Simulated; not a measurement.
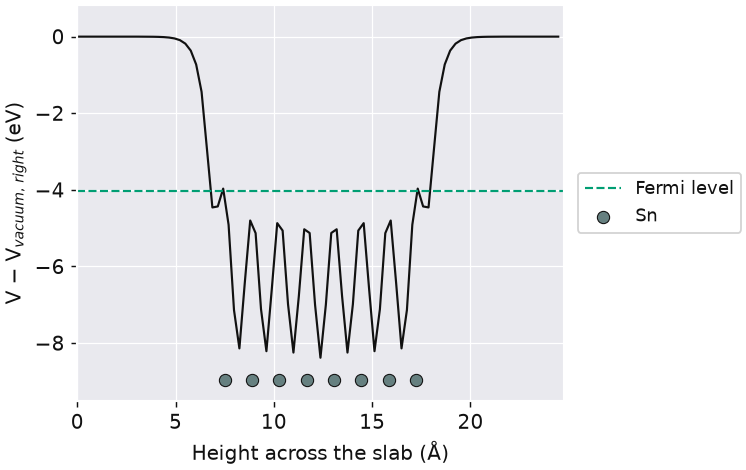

Plane-averaged electrostatic potential energy of an electron across the slab; circles at the bottom mark the heights of the atoms.

This input was run:

```
crystal:
  lattice:
    - [3.4135078666, 0.0, 0.0]
    - [-1.1842470677, 5.5835077105, 0.0]
    - [0.0, 0.0, 24.7371403419]
  atoms:
    - { symbol: Sn, position: [0.705478252, 0.4452049652, 0.303187834] }
    - { symbol: Sn, position: [0.4109565041, 0.8904099303, 0.3594198814] }
    - { symbol: Sn, position: [0.1164347561, 0.3356148955, 0.4156519289] }
    - { symbol: Sn, position: [0.8219130081, 0.7808198606, 0.4718839763] }
    - { symbol: Sn, position: [0.5273912601, 0.2260248258, 0.5281160237] }
    - { symbol: Sn, position: [0.2328695122, 0.6712297909, 0.5843480711] }
    - { symbol: Sn, position: [0.9383477642, 0.1164347561, 0.6405801186] }
    - { symbol: Sn, position: [0.6438260162, 0.5616397212, 0.696812166] }
basis:
  ecutwfc: 420
kpoints:
  mp_grid: { grid: [5, 3, 1] }
hamiltonian:
  xc: pbesol
scf:
  occupations: { method: gaussian, width: 0.1 }
output:
  forces: true
  stress: true
  eigenvalues: true
efield:
  axis: 3
  dipole_correction: true
  ramp_width: 0.04
```

Launched with:
```bash
dft run input.yaml --threads 2 --pin off --max-ram 5120MiB --backend cpu --events-out ev --progress --plain --runs-dir out
```

Question: Read off the work function of each face.

Answer: The work function is 4.02 eV, the same on both faces. The two vacuum levels agree, so the slab has no net dipole along its normal.

Question: How thick are slab and vacuum?

Answer: The outermost atoms are 9.7 Å apart, which leaves 15.0 Å of vacuum in a cell 24.7 Å high.

The atoms aren't at rest in this cell (largest force 0.6 eV/Å), so the relaxed material can differ.

Cost: the PBEsol single point behind this (8 atoms in its input) took 12 s of wall time on 2 threads of Arm Neoverse V2, with a peak memory of 0.72 GiB. The host was shared, so the time is rough. The program was a development build.
